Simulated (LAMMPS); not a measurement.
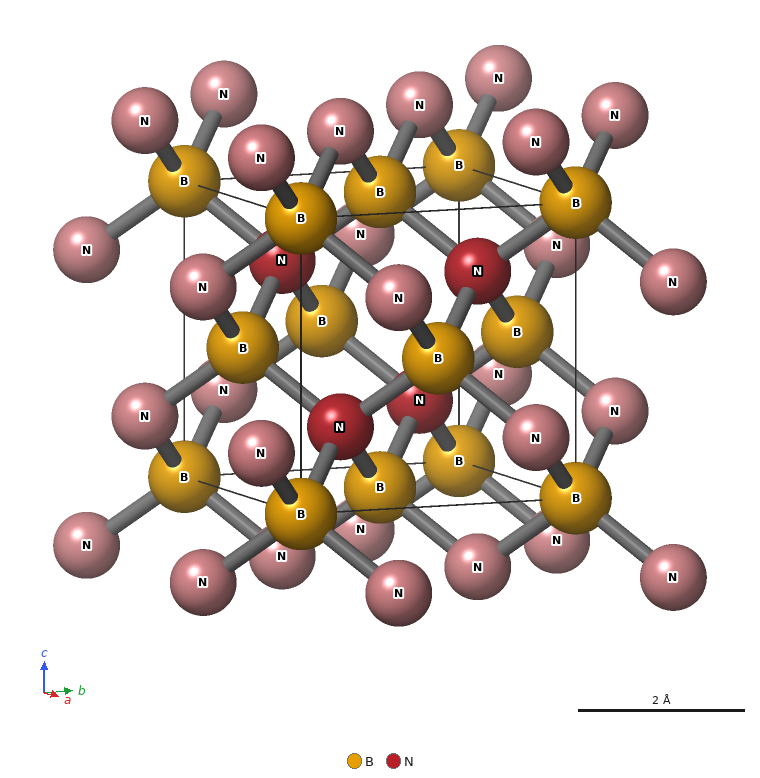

**Figure 1.** The starting structure (ball-and-stick view of the cell 4 times as large as that of the calculation, set on its symmetry axes, seen slightly off an axis; neighbours outside the cell are drawn fainter). Near neighbours in the crystal (not all of them lie inside the picture): B has 4 N at 1.56 Å; N has 4 B at 1.56 Å.

BN: geometry relaxation

- system: BN (F-43m, 2 atoms in the cell)
- method: classical potential BN.extep (style extep) (LAMMPS 22 Jul 2025 update 4)

The structure derives from an entry of the Crystallography Open Database. The geometry comes from this level: r2SCAN.

### Input
```
units metal
boundary p p p
atom_style atomic
read_data data.lmp
pair_style extep
pair_coeff * * BN.extep B N
thermo_style custom step pe press pxx pyy pzz pyz pxz pxy vol fmax
thermo_modify format float %.8f
dump 1 all custom 10 dump.lmp id type x y z fx fy fz
dump_modify 1 sort id format float %.8f
thermo 10
fix 1 all box/relax tri 0.0 vmax 0.001
min_style cg
minimize 0.0 1.0e-6 400 4000
minimize 0.0 1.0e-6 400 4000
unfix 1
undump 1
write_dump all custom end.lmp id type x y z modify sort id format float %.8f
run 0
```

### File data.lmp
```
crystal

2 atoms
2 atom types

0.0 2.55240737 xlo xhi
0.0 2.21044962 ylo yhi
0.0 2.08403189 zlo zhi
1.27620368 1.27620368 0.73681654 xy xz yz

Masses

1 10.8100
2 14.0070

Atoms

1 1 2.55240737 0.00000000 0.00000000
2 2 1.27620368 0.73681654 0.52100797
```

Run as:
```bash
lmp -in in.lmp -log none -nocite
```

### What the program printed
```
using 1 OpenMP thread(s) per MPI task
Reading data file ...
  triclinic box = (0 0 0) to (2.5524074 2.2104496 2.0840319) with tilt (1.2762037 1.2762037 0.73681654)
WARNING: Triclinic box skew is large. LAMMPS will run inefficiently. (src/src/domain.cpp:221)
  1 by 1 by 1 MPI processor grid
  reading atoms ...
  2 atoms
  read_data CPU = 0.001 seconds
Neighbor list info ...
  max neighbors/atom: 2000, page size: 100000
  master list distance cutoff = 4.2
  ghost atom cutoff = 4.2
  binsize = 2.1, bins = 3 2 1
  1 neighbor lists, perpetual/occasional/extra = 1 0 0
  (1) pair extep, perpetual
      attributes: full, newton on, ghost
      pair build: full/bin/ghost
      stencil: full/ghost/bin/3d
      bin: standard
Setting up cg style minimization ...
  Unit style    : metal
  Current step  : 0
WARNING: Energy due to 6 extra global DOFs will be included in minimizer energies
 (src/src/min.cpp:222)
Per MPI rank memory allocation (min/avg/max) = 4.236 | 4.236 | 4.236 Mbytes
   Step         PotEng         Press           Pxx            Pyy            Pzz            Pyz            Pxz            Pxy           Volume          Fmax
         0  -13.46377507 -161313.70309064 -161313.70435098 -161313.69298562 -161313.71193534 -0.00221056 0.01112116 0.01572769 11.75804103 0.00000013
        10  -13.48666832 -55152.53950498 -57950.42422923 -52348.76680637 -55158.42747933 -7595.51060831 -15455.36362958 -20906.11495990 11.41539722 0.05665669
        20  -13.48999872 -16.88509865 -99.87350324 57.97379864 -8.75559137 -48.49153268 796.30832747 568.27553793 11.25550230 0.00188524
        30  -13.48999992 -0.01641312 0.45027389 -0.48983204 -0.00968122 0.39597668 -0.38287364 -0.00240850 11.25545520 0.00000580
        33  -13.48999992 0.00186517 -0.02494391 0.03524721 -0.00470779 0.00394696 0.01151306 -0.02331250 11.25545515 0.00000031
Loop time of 0.00805452 on 1 procs for 33 steps with 2 atoms

99.4% CPU use with 1 MPI tasks x 1 OpenMP threads

Minimization stats:
  Stopping criterion = force tolerance
  Energy initial, next-to-last, final =
     -13.4637750732952  -13.4899999182473  -13.4899999182473
  Force two-norm initial, final = 2.0504846 5.8043964e-07
  Force max component initial, final = 1.1838479 3.0662868e-07
  Final line search alpha, max atom move = 1 3.0662868e-07
  Iterations, force evaluations = 33 48

MPI task timing breakdown:
Section |  min time  |  avg time  |  max time  |%varavg| %total
---------------------------------------------------------------
Pair    | 0.0066677  | 0.0066677  | 0.0066677  |   0.0 | 82.78
Neigh   | 0          | 0          | 0          |   0.0 |  0.00
Comm    | 0.00021016 | 0.00021016 | 0.00021016 |   0.0 |  2.61
Output  | 0.00032887 | 0.00032887 | 0.00032887 |   0.0 |  4.08
Modify  | 0          | 0          | 0          |   0.0 |  0.00
Other   |            | 0.0008478  |            |       | 10.53

Nlocal:              2 ave           2 max           2 min
Histogram: 1 0 0 0 0 0 0 0 0 0
Nghost:            339 ave         339 max         339 min
Histogram: 1 0 0 0 0 0 0 0 0 0
Neighs:              0 ave           0 max           0 min
Histogram: 1 0 0 0 0 0 0 0 0 0
FullNghs:           92 ave          92 max          92 min
Histogram: 1 0 0 0 0 0 0 0 0 0

Total # of neighbors = 92
Ave neighs/atom = 46
Neighbor list builds = 0
Dangerous builds = 0
Setting up cg style minimization ...
  Unit style    : metal
  Current step  : 33
WARNING: Energy due to 6 extra global DOFs will be included in minimizer energies
 (src/src/min.cpp:222)
Per MPI rank memory allocation (min/avg/max) = 5.486 | 5.486 | 5.486 Mbytes
   Step         PotEng         Press           Pxx            Pyy            Pzz            Pyz            Pxz            Pxy           Volume          Fmax
        33  -13.48999992 0.00186518 -0.02494388 0.03524722 -0.00470779 0.00394697 0.01151305 -0.02331249 11.25545515 0.00000031
        34  -13.48999992 -0.00231001 -0.01814540 0.01353311 -0.00231772 0.00271804 -0.00699048 -0.02621689 11.25545516 0.00000013
Loop time of 0.000701471 on 1 procs for 1 steps with 2 atoms

100.1% CPU use with 1 MPI tasks x 1 OpenMP threads

Minimization stats:
  Stopping criterion = force tolerance
  Energy initial, next-to-last, final =
     -13.4899999182473  -13.4899999182473  -13.4899999182474
  Force two-norm initial, final = 5.7687633e-07 3.3792843e-07
  Force max component initial, final = 3.0662886e-07 2.1266852e-07
  Final line search alpha, max atom move = 1 2.1266852e-07
  Iterations, force evaluations = 1 2

MPI task timing breakdown:
Section |  min time  |  avg time  |  max time  |%varavg| %total
---------------------------------------------------------------
Pair    | 0.00050355 | 0.00050355 | 0.00050355 |   0.0 | 71.78
Neigh   | 0          | 0          | 0          |   0.0 |  0.00
Comm    | 1.5054e-05 | 1.5054e-05 | 1.5054e-05 |   0.0 |  2.15
Output  | 0          | 0          | 0          |   0.0 |  0.00
Modify  | 0          | 0          | 0          |   0.0 |  0.00
Other   |            | 0.0001829  |            |       | 26.07

Nlocal:              2 ave           2 max           2 min
Histogram: 1 0 0 0 0 0 0 0 0 0
Nghost:            339 ave         339 max         339 min
Histogram: 1 0 0 0 0 0 0 0 0 0
Neighs:              0 ave           0 max           0 min
Histogram: 1 0 0 0 0 0 0 0 0 0
FullNghs:           92 ave          92 max          92 min
Histogram: 1 0 0 0 0 0 0 0 0 0

Total # of neighbors = 92
Ave neighs/atom = 46
Neighbor list builds = 0
Dangerous builds = 0
WARNING: No fixes with time integration, atoms won't move
Setting up Verlet run ...
  Unit style    : metal
  Current step  : 34
  Time step     : 0.001
Per MPI rank memory allocation (min/avg/max) = 3.111 | 3.111 | 3.111 Mbytes
   Step         PotEng         Press           Pxx            Pyy            Pzz            Pyz            Pxz            Pxy           Volume          Fmax
        34  -13.48999992 -0.00231000 -0.01814540 0.01353310 -0.00231771 0.00271805 -0.00699048 -0.02621688 11.25545516 0.00000013
Loop time of 1.984e-06 on 1 procs for 0 steps with 2 atoms

100.8% CPU use with 1 MPI tasks x 1 OpenMP threads

MPI task timing breakdown:
Section |  min time  |  avg time  |  max time  |%varavg| %total
---------------------------------------------------------------
Pair    | 0          | 0          | 0          |   0.0 |  0.00
Neigh   | 0          | 0          | 0          |   0.0 |  0.00
Comm    | 0          | 0          | 0          |   0.0 |  0.00
Output  | 0          | 0          | 0          |   0.0 |  0.00
Modify  | 0          | 0          | 0          |   0.0 |  0.00
Other   |            | 1.984e-06  |            |       |100.00

Nlocal:              2 ave           2 max           2 min
Histogram: 1 0 0 0 0 0 0 0 0 0
Nghost:            339 ave         339 max         339 min
Histogram: 1 0 0 0 0 0 0 0 0 0
Neighs:              0 ave           0 max           0 min
Histogram: 1 0 0 0 0 0 0 0 0 0
FullNghs:           92 ave          92 max          92 min
Histogram: 1 0 0 0 0 0 0 0 0 0

Total # of neighbors = 92
Ave neighs/atom = 46
Neighbor list builds = 0
Dangerous builds = 0
```

### Trajectory as extended XYZ (Å, eV, eV/Å), 6 frames, from step=0 to step=34
```
2
Lattice="2.5524 0.0000 0.0000 1.2762 2.2104 0.0000 1.2762 0.7368 2.0840" Properties=species:S:1:pos:R:3:forces:R:3 step=0 energy=-13.46378 pressure_GPa=-16.13
B     0.0000    0.0000    0.0000    0.0000   0.0000   0.0000
N     1.2762    0.7368    0.5210    0.0000   0.0000   0.0000
2
Lattice="2.5269 0.0000 0.0000 1.2727 2.1892 0.0000 1.2735 0.7358 2.0636" Properties=species:S:1:pos:R:3:forces:R:3 step=10 energy=-13.48667 pressure_GPa=-5.52
B     0.0133    0.0108    0.0102    0.0567   0.0137  -0.0005
N     1.2805    0.7417    0.5261   -0.0567  -0.0137   0.0005
2
Lattice="2.5155 0.0000 0.0000 1.2575 2.1785 0.0000 1.2571 0.7262 2.0539" Properties=species:S:1:pos:R:3:forces:R:3 step=20 energy=-13.49000 pressure_GPa=-0.00
B     0.0184    0.0160    0.0151    0.0019   0.0004   0.0001
N     1.2761    0.7421    0.5285   -0.0019  -0.0004  -0.0001
2
Lattice="2.5155 0.0000 0.0000 1.2578 2.1785 0.0000 1.2578 0.7262 2.0539" Properties=species:S:1:pos:R:3:forces:R:3 step=30 energy=-13.49000 pressure_GPa=-0.00
B     0.0184    0.0160    0.0151    0.0000   0.0000   0.0000
N     1.2762    0.7421    0.5285    0.0000   0.0000   0.0000
2
Lattice="2.5155 0.0000 0.0000 1.2578 2.1785 0.0000 1.2578 0.7262 2.0539" Properties=species:S:1:pos:R:3:forces:R:3 step=33 energy=-13.49000 pressure_GPa=0.00
B     0.0184    0.0160    0.0151    0.0000   0.0000   0.0000
N     1.2762    0.7421    0.5285    0.0000   0.0000   0.0000
2
Lattice="2.5155 0.0000 0.0000 1.2578 2.1785 0.0000 1.2578 0.7262 2.0539" Properties=species:S:1:pos:R:3:forces:R:3 step=34 energy=-13.49000 pressure_GPa=-0.00
B     3.7917    0.7421    2.0690    0.0000   0.0000   0.0000
N     1.2762    0.7421    0.5285    0.0000   0.0000   0.0000
```

### Results in brief

- outcome: converged
- space group (tolerance 0.01 Å): F-43m (216)
- potential energy: −13.4900 eV
- pressure: 0.00 GPa
- final volume: 11.26 Å³
- final cell: a = 2.516 Å, b = 2.516 Å, c = 2.516 Å, α = 60.00°, β = 60.00°, γ = 60.00°
- hardware: 1 thread of Intel Xeon @ 2.50GHz (Skylake/Cascade Lake), 189 GiB of memory available, shared host
- wall time: 0.61 s
- peak memory: 0.028 GiB
